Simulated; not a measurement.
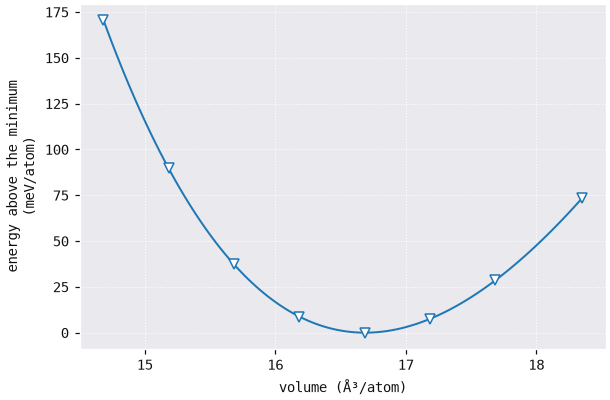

Plotted: energy above the minimum against volume for YSi₂Os₂, space group I4/mmm (No. 139).

The given structure:
```xyz
5
Lattice="-2.0827 2.0827 4.8082 2.0827 -2.0827 4.8082 2.0827 2.0827 -4.8082" Properties=species:S:1:pos:R:3 pbc="T T T"
Y     0.0000    0.0000    0.0000
Si    0.0000    0.0000    3.5595
Si    0.0000    0.0000    6.0568
Os    0.0000    2.0827    2.4041
Os    2.0827    0.0000    2.4041
```

Computed with an electronic-structure code: third-order Birch-Murnaghan fit to density functional energies at scaled volumes of the given relaxed cell, shape and atoms relaxed at each volume (as far as symmetry leaves them free); energies count from the fitted minimum; plane waves with PAW datasets, Γ-centred k mesh. Level: r2SCAN, no spin polarisation.

```json
{"setting": "wave cutoff", "value": "500 eV"}
{"setting": "k mesh", "value": "12×12×12"}
{"setting": "occupations", "value": "Gaussian"}
{"setting": "smearing width", "value": "0.1 eV"}
```

From this curve and the settings, what does the calculation give for the pressure at the same points?

The pressure falls from 30.85 GPa at volume 14.683 Å³/atom to −12.65 GPa at 18.353 Å³/atom, and changes sign near 16.68 Å³/atom.

```tsv
volume (Å³/atom)	pressure (GPa)
14.683	30.85
15.183	21.05
15.684	12.76
16.184	5.79
16.685	0.00
17.185	-4.78
17.686	-8.66
18.353	-12.65
```

Wall times with 5 atoms in the input, where recorded: r2SCAN fixed-volume relaxation (7 runs), 3.2 to 3.8 min each; r2SCAN cell relaxation, 4 min. They ran on one thread of Arm Neoverse V1. Launch command: `dft run input.yaml --threads 1 --pin off --max-ram 2560MiB --backend cpu --events-out ev --progress --plain --runs-dir out`. This isn't a like-for-like benchmark. The hosts were shared, so the times are rough. The program was a development build.
